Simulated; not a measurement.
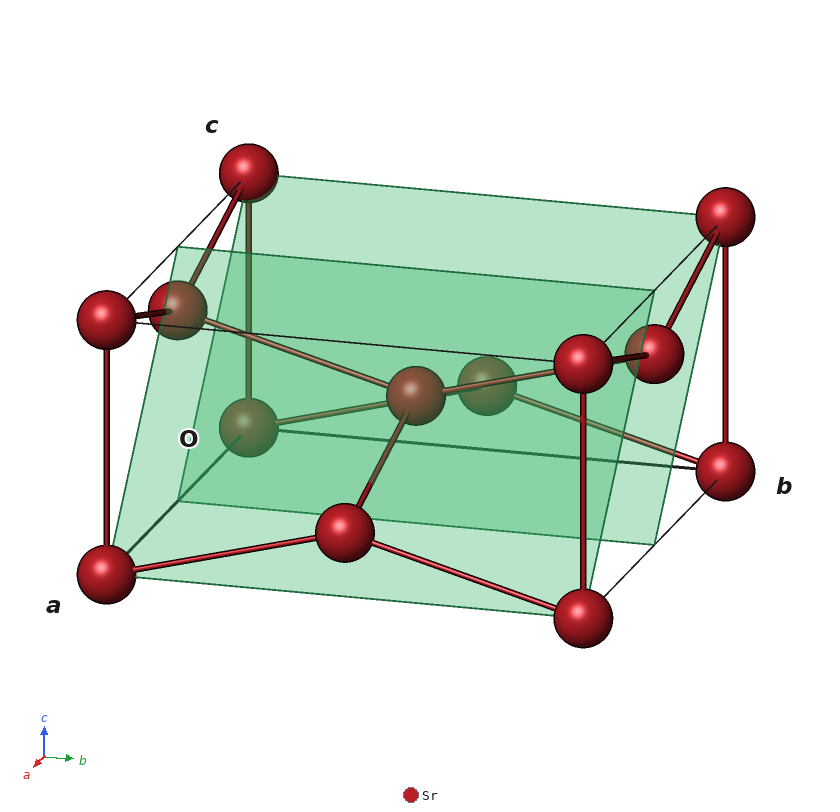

Every member of one family of equally spaced planes, hx + ky + lz = a whole number, that cuts the unit cell is shaded (one member passes through the origin O, touching the cell only at an edge or corner). Crystal: Sr, the input geometry of an electronic-structure calculation (not necessarily at equilibrium). All values are computed from the atomic coordinates in the standard setting (tolerance 0.002 Å).

a = 7.040 Å, b = 7.040 Å, c = 3.785 Å, α = 90.00°, β = 90.00°, γ = 90.00°.

Q: Which (hkl) family is drawn?

A: (2 0 1); the opposite sign names the same planes. The member next to the origin meets the axes a at 1/2, b never, c at 1.

Q: What is the spacing?

A: d = 2.578 Å.

Q: Which atoms of the cell lie in these planes (within 0.03 Å)?

A: 1 of the 4 Sr.

Cost: the LDA single point behind this (2 atoms in its input) took 15 s of wall time on one thread (processor not recorded). The program was a development build.
